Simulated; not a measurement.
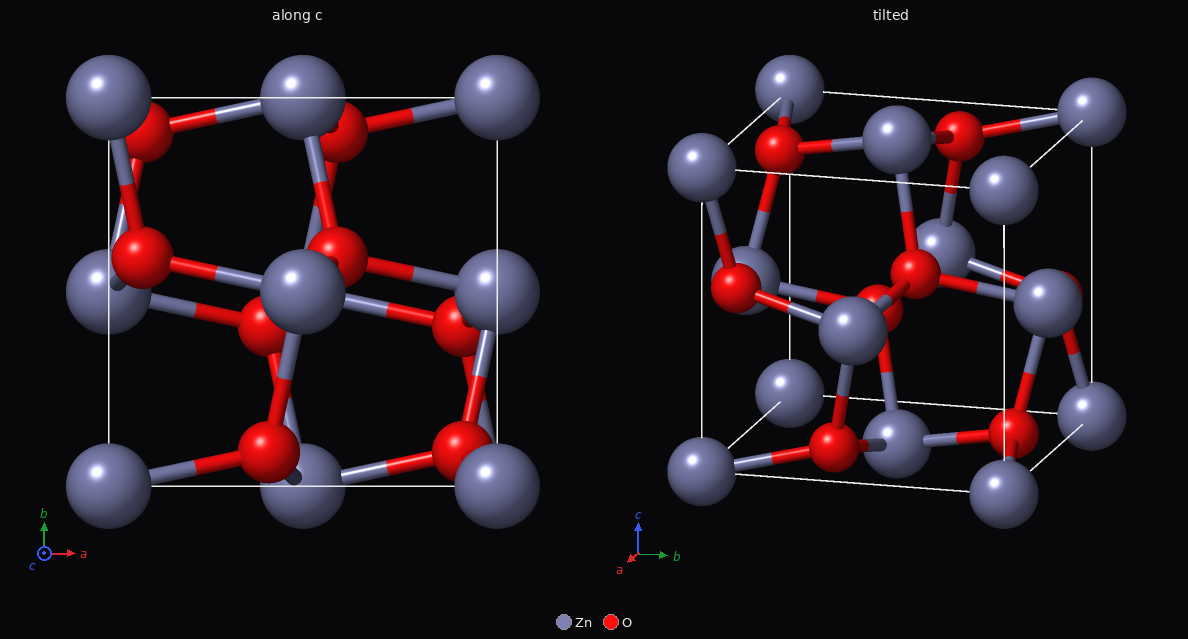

Figure: ball-and-stick view along the c axis and slightly off an axis. Atoms at the boundary of the conventional unit cell (the box) are drawn once for each face, edge or corner they touch.

ZnO$_{2}$, space group Pa-3 (No. 205), a = 4.87 Å, b = 4.87 Å, c = 4.87 Å, α = 90.00°, β = 90.00°, γ = 90.00°.

Level of theory and settings: DFT r2SCAN, scalar-relativistic, plane waves, PAW, plane waves up to 500 eV, the zone sampled with 6×6×6 points, Gaussian smearing of 0.05 eV, no spin polarisation.

**Is the electronic structure metallic or gapped?**

A semiconductor at this level, with a gap of 2.90 eV on the k-mesh (the true edges may lie between mesh points, so the gap can be somewhat smaller).

It goes back to a structure listed in the Materials Project. Atoms and cell were optimised with DFT r2SCAN, scalar-relativistic, plane waves, PAW.

Time and hardware: the r2SCAN cell relaxation behind this (12 atoms in its input) took 5 min of wall time on 2 threads of virtual AMD Turin (Zen 5), with a peak memory of 1.1 GiB. The host was shared with other jobs. The program was a development build.
